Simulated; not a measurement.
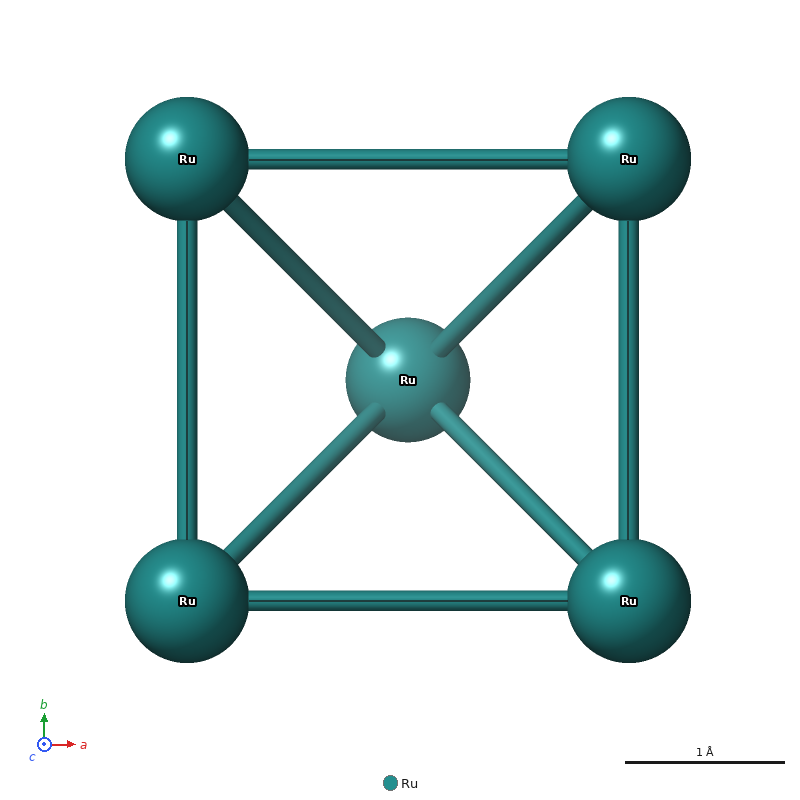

View along the c axis, drawn as a ball-and-stick model. The lines enclose the conventional unit cell; boundary atoms appear with their images.

Cell parameters: a = 2.79 Å, b = 2.79 Å, c = 3.83 Å, α = 90.00°, β = 90.00°, γ = 90.00°.

The composition is Ru.

Q: What lattice type does the structure have?

A: Body-centred tetragonal.

Q: What is the topology of the bonding, in broad terms?

A: The bonds build a three-dimensional framework.

Starting structure: a structure as deposited in the Crystallography Open Database. The cell was then strained or its atoms displaced on purpose. It was the input of a calculation with the program.

At this level of theory the cell isn't at rest (stretched, at -19 GPa), so its distances can differ from those at equilibrium, the more so the softer the solid.

Run time: the PBE single point behind this needed 8.3 s of wall time on one thread (processor not recorded). The program was a development build.
